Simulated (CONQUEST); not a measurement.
**A series of single points on Pt**

System: Pt (Fm-3m, 2 atoms in the cell).
Method: Kohn-Sham DFT of a periodic cell, PBE, PseudoDojo NC PBE, no spin polarisation (CONQUEST 1.3).

The 7 runs differ only in the geometry, by an even scaling of the cell at fixed fractional positions. The structure derives from an entry of the Crystallography Open Database.

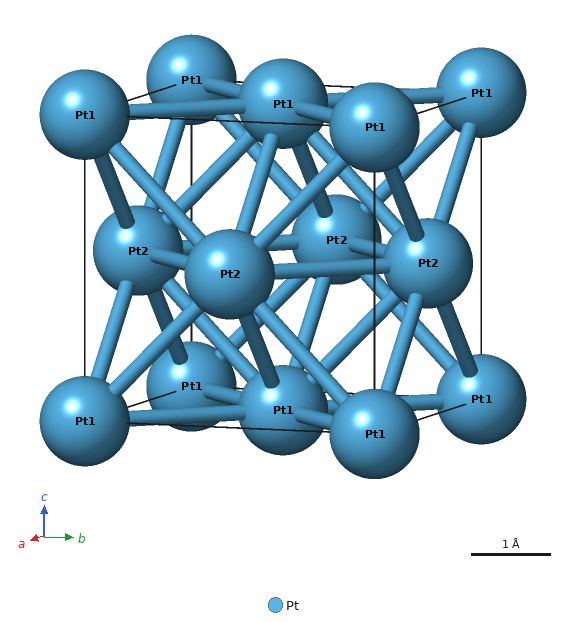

Figure 1. The structure of run 4 (ball-and-stick view of the cell 2 times as large as that of the calculation, set on its symmetry axes, seen slightly off an axis; atoms are numbered from 1 in the order of the input).

### Input of run 4
```
IO.Title Pt
IO.Coordinates coords.dat
IO.FractionalAtomicCoords T
IO.Iprint 2
IO.Iprint_init 1
General.NumberOfSpecies 1
General.PseudopotentialType hamann
AtomMove.TypeOfRun static
AtomMove.FullStress T
Grid.PointsAlongX 32
Grid.PointsAlongY 32
Grid.PointsAlongZ 40
DM.SolutionMethod diagon
Diag.MPMesh T
Diag.GammaCentred T
Diag.MPMeshX 10
Diag.MPMeshY 10
Diag.MPMeshZ 7
Diag.kT 0.00183747
minE.SCTolerance 1e-6
SC.MaxIters 100
IO.AtomChargeOutput T
%block ChemicalSpeciesLabel
1 195.080 Pt
%endblock
```

Command:
```bash
Conquest
```

Lattice vectors (Å) and fractional positions of run 4:
```
   2.773131    0.000000    0.000000
   0.000000    2.773131    0.000000
   0.000000    0.000000    3.921800
Pt  0.000000  0.000000  0.000000
Pt  0.500000  0.500000  0.500000
```

Run 2 has the same physical settings and fractional positions; its lattice vectors (Å) are:
```
   2.735652    0.000000    0.000000
   0.000000    2.735652    0.000000
   0.000000    0.000000    3.868796
```

### Results, with one run withheld

```tsv
run	volume per atom (Å³)	free energy per atom, from the lowest run given (meV)	pressure (GPa)
1	14.175	156.60	36.02
2	14.477	?	?
3	14.778	54.11	19.14
4	15.080	24.65	12.37
5	15.381	7.11	6.46
6	15.683	0.00	1.20
7	15.985	2.42	−3.60
```

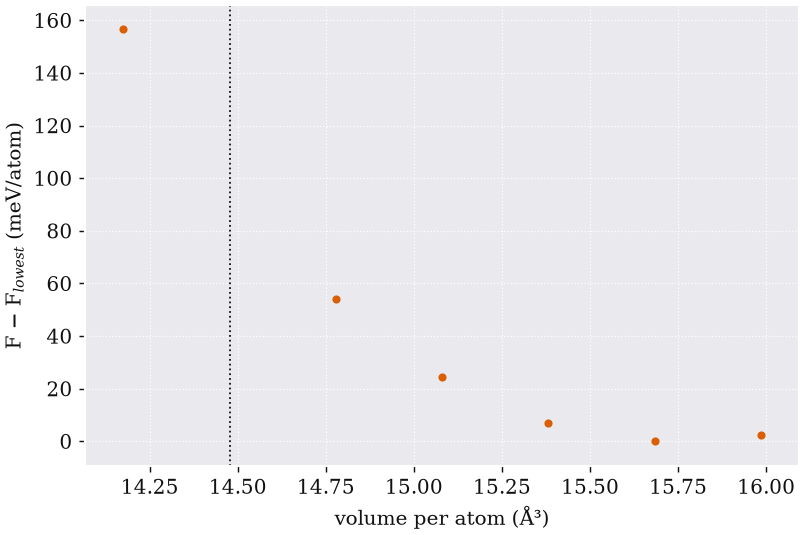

Figure 2. Free energy per atom of the runs given; the dotted line marks run 2.

Fit the runs given and predict run 2.

A cubic polynomial in V^(−2/3) (the Birch–Murnaghan form), fitted to the 6 runs given, misses them by at most 0.10 meV per atom. With x = V^(−2/3) − 0.16325 Å⁻², it reads F = 18.758 + 9287.6 x + 1.1686e+06 x² + 6.8994e+06 x³ (meV per atom). At run 2 it gives 97.45 meV per atom, and the run itself gives 97.26. The slope of the fit gives a pressure −dF/dV of 27.01 GPa there, and the run prints 27.14 GPa. The two needn't agree exactly: the fit is approximate, and the printed stress carries an error of its own. The fit has its minimum at 15.754 Å³ per atom, where V d²F/dV² gives 248 GPa: the bulk modulus at this level, since symmetry fixes the shape and the positions.

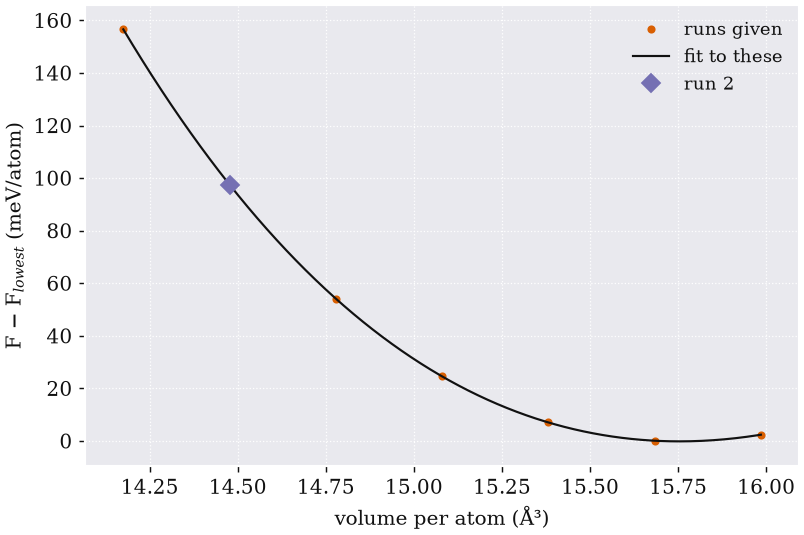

Figure 3. The fit and the withheld run.

### Some lines of the output (run 2)
```
[...]
      Using Fermi-Dirac smearing
          Free Energy (E-TS)               :      -261.182106766696506 Ha
          DFT Total Energy                 :      -261.131055638110581 Ha
          Free Energy (E-TS)               :      -261.155816870226374 Ha
          DFT Total Energy                 :      -261.154556688965556 Ha
          Free Energy (E-TS)               :      -261.155539125089888 Ha
          DFT Total Energy                 :      -261.154607276022205 Ha
          Free Energy (E-TS)               :      -261.155496112332685 Ha
          DFT Total Energy                 :      -261.154608552806906 Ha
          Free Energy (E-TS)               :      -261.155496559459664 Ha
          DFT Total Energy                 :      -261.154608974515952 Ha
      | Free Energy as E-TS      =      -261.155496559459664 Ha
      |* DFT total energy        =      -261.154608974515952 Ha
    force: Average pressure:     27.13964718 GPa
```

Notes: Spin–orbit coupling is left out, which matters for Pt. With a small basis of atomic orbitals these values can differ much from converged plane-wave results.

Timing: 7 timed runs behind this (PBE equation of state) needed 61 to 73 s of wall time each (median 64 s), on one thread of Intel Xeon Platinum 8488C (Sapphire Rapids). The hosts were shared with other jobs.
